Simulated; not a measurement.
# PtRh: energies, forces and stress near the listed structure, part 2 of 2

A set of self-consistent runs on PtRh under further strains and shifts, distortions that keep the symmetry, other functionals, to map its energy surface near the listed cell.

DFT PBEsol, scalar-relativistic, plane waves, PAW. The steps go on from the part before.

## 4. Functional and cell changed: PBE

What differs from the listed cell: strain xx, yy, zz, yz, xz, xy = +4.4, +4.4, -4.6, +0.0, +0.0, +0.0 %.

Input file input.yaml:

```yaml
crystal:
  lattice:
    - [1.4305247207, 0.8259138326, 4.2702434546]
    - [-1.4305247207, 0.8259138326, 4.2702434546]
    - [0.0, -1.6518276651, 4.2702434546]
  atoms:
    - { symbol: Rh, position: [0.5, 0.5, 0.5] }
    - { symbol: Pt, position: [0.0, 0.0, 0.0] }
basis:
  ecutwfc: 420
kpoints:
  mp_grid: { grid: [18, 18, 18] }
hamiltonian:
  xc: pbe
scf:
  occupations: { method: gaussian, width: 0.1 }
output:
  forces: true
  stress: true
  eigenvalues: true
  write_density: true
  write_potential: true
  elf: true
  volumetric_format: npy
```

Command:

```
dft run input.yaml --threads 1 --pin off --max-ram 1331MiB --backend cpu --events-out ev --progress --plain --runs-dir out
```

Output:

```text
Warning: RAYON_NUM_THREADS=1 ignored (pool sized by the plan → 1); use --threads N
basis.fft_grid_basis auto: the FFT boxes are laid along the combinations [[1, -1, 0], [0, 1, 0], [0, -1, 1]] of the cell's own vectors, 2.861, 4.579 and 2.861 Å long. The dense box has 20×32×20 points. Along the cell's own vectors, as sized, it would have 32×32×32, 2.56 times as many. Of the 12 symmetry operations that the crystal satisfies within crystal.symmetry.tolerance (time reversal apart; of a slab, those that keep its plane) the dense box along the cell's own vectors carries 12, and the one as laid loses 8 of those. basis.fft_grid_basis: typed keeps the cell's own vectors: state it where this run's energies or levels are differenced outside the engine with another run's, or held beside a run that keeps those vectors. Those combinations have planes normal to reciprocal vector 3, as the cell's own vectors have. Each planar average written beside output.write_density, output.write_potential has a row for each plane of the box: 20. The volumetric files lie along those combinations, not along the cell's own vectors: a cube or XSF file states them, and fields.json those of NumPy files.
Engine: dft, x86_64-unknown-linux-gnu
Pseudopotentials: kind: paw
Pseudopotential: Rh, paw, valence charge 17, recommended cutoff 420 eV (normal), Rh.paw
Pseudopotential: Pt, paw, valence charge 18, recommended cutoff 420 eV (normal), Pt.paw
Functional definition: PBE
  parameter kappa = 0.804
  parameter beta = 0.06672455060314922
  exchange = pbe_x(kappa = kappa, mu = beta*pi^2/3)
  correlation = pbe_c(beta = beta)
Crystal: 2 atoms, lattice volume = 30.272 Å³
Basis set: ecut = 420 eV, 585 PW (Γ), FFT grids on a1−a2, a2, −a2+a3, exchange–correlation on 40×64×40 points (8 copies of the dense FFT grid, shifted against one another)
Bands: 22, of which v1, the nominal top of the filled ones, is band 18 counted from 1 (17 counted from 0)
Symmetry: 12 space group operations
Space group: R-3m (ITA 166), of the structure as read, at distance tolerance 3.1e-5 Å
k-points: 580 of 5832
Non-local potential: Rh, projectors of the file, l = 0: 3, l = 1: 2, l = 2: 2, l = 3: 1
Non-local potential: Pt, projectors of the file, l = 0: 3, l = 1: 2, l = 2: 2, l = 3: 1
PAW form: soft (Blöchl's): semilocal exchange-correlation on the pseudo side does not see the compensation charge
PAW one-centre angular grid: Rh, 590 points (default); XC on 64 Gauss nodes
PAW one-centre angular grid: Pt, 590 points (default); XC on 64 Gauss nodes
Initial density: superposition of atomic densities (neutral atoms: chi_scale 0, normalization atom), corrected by the library's trained network
Initial wavefunctions: pseudopotential atomic-orbital guess
Functional: x = pbe(κ = 0.804, μ = 0.2195149727645171), c = pbe(β = 0.06672455060314922)
SCF iter   1: F=—  HF=-18925.797336 eV  |F-HF|=—  |Δ(HF+E_count)|=         —  Δρ=6.07e-3  dr2=7.41e-3  ethr=1.77e-3  ⟨swp⟩=5.0  Hψ=49898  notcnv=0
preconditioner: auto → Kerker (q_TF=auto, 2.795 Å⁻¹)  [metal: Δε(μ)=0.003 eV  Ē_g=8.930 eV  σ=0.100 eV  W_gap=0.02  n_scr=14 (ndim 8)  ℏωp=29.4 eV  f_vac=0.000  D(μ)=3.27/eV (n_scr^D=42)]
SCF iter   2: F=—  HF=-18925.798779 eV  |F-HF|=—  |Δ(HF+E_count)|=   1.44e-3  Δρ=3.02e-3  dr2=1.81e-3  ethr=2.12e-5  ⟨swp⟩=2.0  Hψ=21012  notcnv=0  defer=1
SCF iter   3: F=—  HF=-18925.798919 eV  |F-HF|=—  |Δ(HF+E_count)|=   1.40e-4  Δρ=3.61e-4  dr2=5.37e-5  ethr=5.16e-6  ⟨swp⟩=1.0  Hψ=12705  notcnv=0  defer=1
SCF iter   4: F=—  HF=-18925.798917 eV  |F-HF|=—  |Δ(HF+E_count)|=   1.66e-6  Δρ=1.01e-4  dr2=4.73e-6  ethr=1.53e-7  ⟨swp⟩=1.0  Hψ=12714  notcnv=0  defer=1
SCF iter   5: F=—  HF=-18925.798917 eV  |F-HF|=—  |Δ(HF+E_count)|=   5.31e-7  Δρ=2.41e-5  dr2=3.09e-7  ethr=1.35e-8  ⟨swp⟩=1.3  Hψ=13664  notcnv=0  defer=1
SCF iter   6: F=-18925.798917 eV  HF=-18925.798917 eV  |F-HF|=1.02e-8  |Δ(HF+E_count)|=   4.56e-8  Δρ=6.24e-6  dr2=1.66e-8  ethr=2.86e-10  ⟨swp⟩=7.8  Hψ=73543  notcnv=0
SCF 1 converged in 6 iterations: F = -18925.798917 eV  dr2 = 1.66e-8
SCF converged after 6 iterations
Free energy (F): -18925.798917 eV
Harris-Foulkes:  -18925.798917 eV  (|F-HF|=1.02e-8)
Internal energy: -18925.782721 eV  (E = F + TS)
E sigma→0 (E₀):  -18925.790819 eV
Entropy (-TS):   -0.016196 eV (-8.098 meV/atom)
Fermi energy:    21.513533 eV
--- Per-component energies (eV) ---
  E_band       = -256.403709
  E_kinetic    = 1209.293804
  E_local      = -3159.654935  (includes V_loc(G=0)·N_el)
  E_nonlocal   = 554.652727
  E_hartree    = 1139.878294
  E_xc         = -483.043485
  E_vxc        = -580.533095  (∫ρ·V_xc dr)
  E_paw        = -13041.027389  (= ΣΔE_a)
  E_vpaw       = -559.919531  (= ΣTr[D̂ρ^β])
  E_aug_tail   = 0.001081  (compensation charges beyond the density's cutoff)
  E_ewald      = -5145.882816
  E_smearing   = -0.016196  (= −TS)
  E_closure    = 0.000000  (closes the sum)
  Σ components = -18925.798917   (vs F -18925.798917, Δ=0.00e0)
--- Forces (eV/Å), atoms counted from 1 ---
  atom   1  Rh     0.00000000    -0.00000000    -0.00000000
  atom   2  Pt     0.00000000     0.00000000    -0.00000000
  max |Σ_I F_I| component: 6.96e-29 eV/Å
--- Stress (GPa, compression-positive) ---
       -9.215369       0.000000      -0.000000
        0.000000      -9.215369       0.000000
       -0.000000       0.000000      11.380818
  P = ⅓ Tr σ = -2.3500 GPa (-23.500 kbar)
--- Band table (eV; the first three rows and the last of 580) ---
  k-point 0: bands = ["-77.0260", "-56.9795", "-31.3596", "-31.0601", "-31.0601", "-24.9337", "-24.6674", "-24.6674", "12.5654", "15.3606", "17.6627", "17.6627", "18.1621", "18.1621", "19.0922", "20.4634", "20.4634", "22.0663", "22.0663", "22.5916", "29.7314", "35.5543"]
  k-point 1: bands = ["-77.0256", "-56.9785", "-31.3584", "-31.0678", "-31.0620", "-24.9331", "-24.6765", "-24.6696", "12.6707", "15.4343", "17.6189", "17.7180", "18.1006", "18.2077", "19.1211", "20.4117", "20.4871", "21.3431", "22.0247", "23.4082", "29.7231", "35.6984"]
  k-point 2: bands = ["-77.0244", "-56.9757", "-31.3547", "-31.0901", "-31.0675", "-24.9315", "-24.7026", "-24.6761", "12.9798", "15.6468", "17.4959", "17.8721", "17.9324", "18.3469", "19.1985", "20.2686", "20.5314", "20.5604", "21.9057", "24.4872", "29.7293", "36.0111"]
  k-point 579: bands = ["-77.0260", "-56.9798", "-31.3482", "-31.0598", "-31.0598", "-24.9551", "-24.6684", "-24.6684", "13.9728", "15.9665", "17.9157", "18.2089", "18.2089", "18.7768", "19.2026", "19.2026", "19.7626", "19.7626", "20.4714", "20.4714", "36.3086", "36.6084"]
```

Wall time 24 s (1 thread of an x86-64 CPU, shared host); peak memory 0.61 GiB.

The maps below are laid out on this run's own conventional cell (a, b, c = 2.861, 2.861, 12.811 Å).

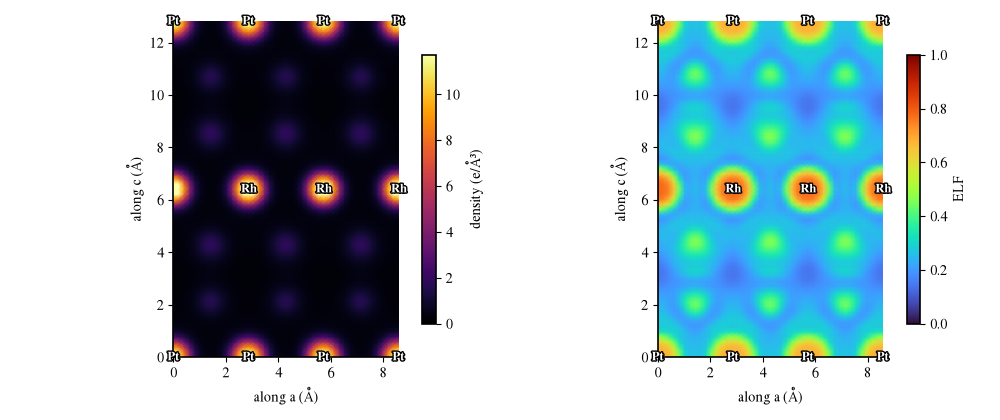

Density (left) and ELF (right) in a lattice plane of the grid's cell (edges 2.86 and 12.81 Å, at 0.000 of the third edge), which holds Rh and Pt. Only atoms in the plane are labelled; the density scale stops at 11.72 e/Å³. Both are smooth fields of the valence electrons: close to the nuclei they are not physical.

## 5. A distortion that keeps the symmetry

What differs from the listed cell: strain xx, yy, zz, yz, xz, xy = +1.0, +1.0, +7.0, +0.0, +0.0, +0.0 %.

Input file input.yaml:

```yaml
crystal:
  lattice:
    - [1.3834973749, 0.7987625819, 4.7880549001]
    - [-1.3834973749, 0.7987625819, 4.7880549001]
    - [0.0, -1.5975251636, 4.7880549001]
  atoms:
    - { symbol: Rh, position: [0.5, 0.5, 0.5] }
    - { symbol: Pt, position: [0.0, 0.0, 0.0] }
basis:
  ecutwfc: 420
kpoints:
  mp_grid: { grid: [18, 18, 18] }
hamiltonian:
  xc: pbesol
scf:
  occupations: { method: gaussian, width: 0.1 }
output:
  forces: true
  stress: true
  eigenvalues: true
```

Command:

```
dft run input.yaml --threads 1 --pin off --max-ram 1331MiB --backend cpu --events-out ev --progress --plain --runs-dir out
```

Output:

```text
Warning: RAYON_NUM_THREADS=1 ignored (pool sized by the plan → 1); use --threads N
basis.fft_grid_basis auto: the FFT boxes are laid along the combinations [[1, 0, -1], [0, 1, -1], [0, 0, 1]] of the cell's own vectors, 2.767, 2.767 and 5.048 Å long. The dense box has 20×20×36 points. Along the cell's own vectors, as sized, it would have 36×36×36, 3.24 times as many. Of the 12 symmetry operations that the crystal satisfies within crystal.symmetry.tolerance (time reversal apart; of a slab, those that keep its plane) the dense box along the cell's own vectors carries 12, and the one as laid loses 8 of those. basis.fft_grid_basis: typed keeps the cell's own vectors: state it where this run's energies or levels are differenced outside the engine with another run's, or held beside a run that keeps those vectors.
Engine: dft, x86_64-unknown-linux-gnu
Pseudopotentials: kind: paw
Pseudopotential: Rh, paw, valence charge 17, recommended cutoff 420 eV (normal), Rh.paw
Pseudopotential: Pt, paw, valence charge 18, recommended cutoff 420 eV (normal), Pt.paw
Functional definition: PBEsol
  exchange = pbesol_x
  correlation = pbesol_c
Crystal: 2 atoms, lattice volume = 31.747 Å³
Basis set: ecut = 420 eV, 641 PW (Γ), FFT grids on a1−a3, a2−a3, a3, exchange–correlation on 40×40×72 points (8 copies of the dense FFT grid, shifted against one another)
Bands: 22, of which v1, the nominal top of the filled ones, is band 18 counted from 1 (17 counted from 0)
Symmetry: 12 space group operations
Space group: R-3m (ITA 166), of the structure as read, at distance tolerance 3.2e-5 Å
k-points: 580 of 5832
Non-local potential: Rh, projectors of the file, l = 0: 3, l = 1: 2, l = 2: 2, l = 3: 1
Non-local potential: Pt, projectors of the file, l = 0: 3, l = 1: 2, l = 2: 2, l = 3: 1
PAW form: soft (Blöchl's): semilocal exchange-correlation on the pseudo side does not see the compensation charge
PAW frozen core: Rh, regenerated for the run's functional, and the local potential with it (the file was generated under x = pbe(κ = 0.804, μ = 0.2195149727645171), c = pbe(β = 0.06672455060314922))
PAW frozen core: Pt, regenerated for the run's functional, and the local potential with it (the file was generated under x = pbe(κ = 0.804, μ = 0.2195149727645171), c = pbe(β = 0.06672455060314922))
PAW one-centre angular grid: Rh, 590 points (default); XC on 64 Gauss nodes
PAW one-centre angular grid: Pt, 590 points (default); XC on 64 Gauss nodes
Initial density: superposition of atomic densities (neutral atoms: chi_scale 0, normalization atom), corrected by the library's trained network
Initial wavefunctions: pseudopotential atomic-orbital guess
Functional: x = pbesol(κ = 0.804, μ = 0.12345679012345678), c = pbesol(β = 0.046)
SCF iter   1: F=—  HF=-18722.277119 eV  |F-HF|=—  |Δ(HF+E_count)|=         —  Δρ=1.04e-2  dr2=2.73e-2  ethr=1.77e-3  ⟨swp⟩=5.0  Hψ=49446  notcnv=0
preconditioner: auto → Kerker (q_TF=auto, 2.773 Å⁻¹)  [metal: Δε(μ)=0.001 eV  Ē_g=8.480 eV  σ=0.100 eV  W_gap=0.01  n_scr=16 (ndim 8)  ℏωp=28.7 eV  f_vac=0.000  D(μ)=3.88/eV (n_scr^D=48)]
SCF iter   2: F=—  HF=-18722.272886 eV  |F-HF|=—  |Δ(HF+E_count)|=   4.23e-3  Δρ=4.86e-3  dr2=6.43e-3  ethr=7.81e-5  ⟨swp⟩=1.8  Hψ=21372  notcnv=0
SCF iter   3: F=—  HF=-18722.271014 eV  |F-HF|=—  |Δ(HF+E_count)|=   1.87e-3  Δρ=7.96e-4  dr2=1.82e-4  ethr=1.84e-5  ⟨swp⟩=2.0  Hψ=17371  notcnv=0
SCF iter   4: F=—  HF=-18722.270998 eV  |F-HF|=—  |Δ(HF+E_count)|=   1.57e-5  Δρ=1.46e-4  dr2=1.00e-5  ethr=5.19e-7  ⟨swp⟩=1.2  Hψ=13350  notcnv=0
SCF iter   5: F=—  HF=-18722.270994 eV  |F-HF|=—  |Δ(HF+E_count)|=   4.61e-6  Δρ=6.00e-5  dr2=8.47e-7  ethr=2.87e-8  ⟨swp⟩=2.1  Hψ=22598  notcnv=0
SCF iter   6: F=-18722.270994 eV  HF=-18722.270994 eV  |F-HF|=2.95e-8  |Δ(HF+E_count)|=   9.38e-8  Δρ=1.26e-5  dr2=5.47e-8  ethr=2.86e-10  ⟨swp⟩=4.7  Hψ=44687  notcnv=0
SCF 1 converged in 6 iterations: F = -18722.270994 eV  dr2 = 5.47e-8
SCF converged after 6 iterations
Free energy (F): -18722.270994 eV
Harris-Foulkes:  -18722.270994 eV  (|F-HF|=2.95e-8)
Internal energy: -18722.251087 eV  (E = F + TS)
E sigma→0 (E₀):  -18722.261040 eV
Entropy (-TS):   -0.019907 eV (-9.954 meV/atom)
Fermi energy:    20.054312 eV
--- Per-component energies (eV) ---
  E_band       = -302.002224
  E_kinetic    = 1205.004065
  E_local      = -3277.387762  (includes V_loc(G=0)·N_el)
  E_nonlocal   = 559.820479
  E_hartree    = 1175.057245
  E_xc         = -478.281246
  E_vxc        = -576.808999  (∫ρ·V_xc dr)
  E_paw        = -12840.101204  (= ΣΔE_a)
  E_vpaw       = -562.742932  (= ΣTr[D̂ρ^β])
  E_aug_tail   = 0.001038  (compensation charges beyond the density's cutoff)
  E_ewald      = -5066.926883
  E_core_change = 0.563181  (= ΣΔE_core)
  E_smearing   = -0.019907  (= −TS)
  E_closure    = 0.000000  (closes the sum)
  Σ components = -18722.270994   (vs F -18722.270994, Δ=0.00e0)
--- Forces (eV/Å), atoms counted from 1 ---
  atom   1  Rh     0.00000000    -0.00000000     0.00000000
  atom   2  Pt     0.00000000     0.00000000     0.00000000
  max |Σ_I F_I| component: 1.68e-28 eV/Å
--- Stress (GPa, compression-positive) ---
      -18.712885       0.000000       0.000000
        0.000000     -18.712885      -0.000000
        0.000000      -0.000000     -29.635730
  P = ⅓ Tr σ = -22.3538 GPa (-223.538 kbar)
--- Band table (eV; the first three rows and the last of 580) ---
  k-point 0: bands = ["-78.4760", "-58.2502", "-32.5829", "-32.4725", "-32.4725", "-26.0925", "-25.9433", "-25.9433", "11.2985", "14.1061", "16.6211", "16.6211", "16.7618", "17.5222", "17.5222", "18.9445", "18.9445", "19.8113", "20.2607", "20.2607", "25.6683", "34.9595"]
  k-point 1: bands = ["-78.4753", "-58.2486", "-32.5814", "-32.4837", "-32.4752", "-26.0910", "-25.9561", "-25.9463", "11.4131", "14.1929", "16.5562", "16.7007", "16.8094", "17.4461", "17.5730", "18.8048", "18.9530", "19.2058", "20.2305", "21.0374", "25.6725", "35.1290"]
  k-point 2: bands = ["-78.4733", "-58.2441", "-32.5771", "-32.5159", "-32.4832", "-26.0866", "-25.9929", "-25.9552", "11.7480", "14.4398", "16.3814", "16.9289", "16.9338", "17.2429", "17.7125", "18.2729", "18.8227", "18.9896", "20.1443", "22.0515", "25.7150", "35.5361"]
  k-point 579: bands = ["-78.4760", "-58.2502", "-32.5794", "-32.4724", "-32.4724", "-26.0996", "-25.9434", "-25.9434", "12.1628", "14.3878", "16.2159", "16.7509", "16.7509", "17.0346", "17.8578", "17.8578", "18.8872", "18.8872", "19.6073", "19.6073", "32.1718", "32.4646"]
```

Run time: 20 s. Hardware: 1 thread of an x86-64 CPU, shared host; peak memory 0.63 GiB.

## 6. Summary of results

The summary covers parts 1 to 2.

| step | case | energy (meV/atom) | pressure (GPa) | largest force (eV/Å) | gap on the mesh (eV) |
| --- | --- | --- | --- | --- | --- |
| 2 | a change within the space group | +0.0 | 10.2 | 0.00 | 0.00 |
| 3 | another functional, on a distorted cell: LDA | n/a | 8.2 | 0.00 | 0.00 |
| 4 | functional and cell changed: PBE | n/a | -2.3 | 0.00 | 0.00 |
| 5 | a distortion that keeps the symmetry | +72.1 | -22.4 | 0.00 | 0.00 |

Energies are counted from step 2, with the smearing taken to zero. Other atoms or functionals have another zero of energy (n/a). A gap of 0.00 means none on the mesh at this level.

In words: The distorted cells of the listed formula and level show no gap on the mesh. The runs treat Pt without spin-orbit coupling.
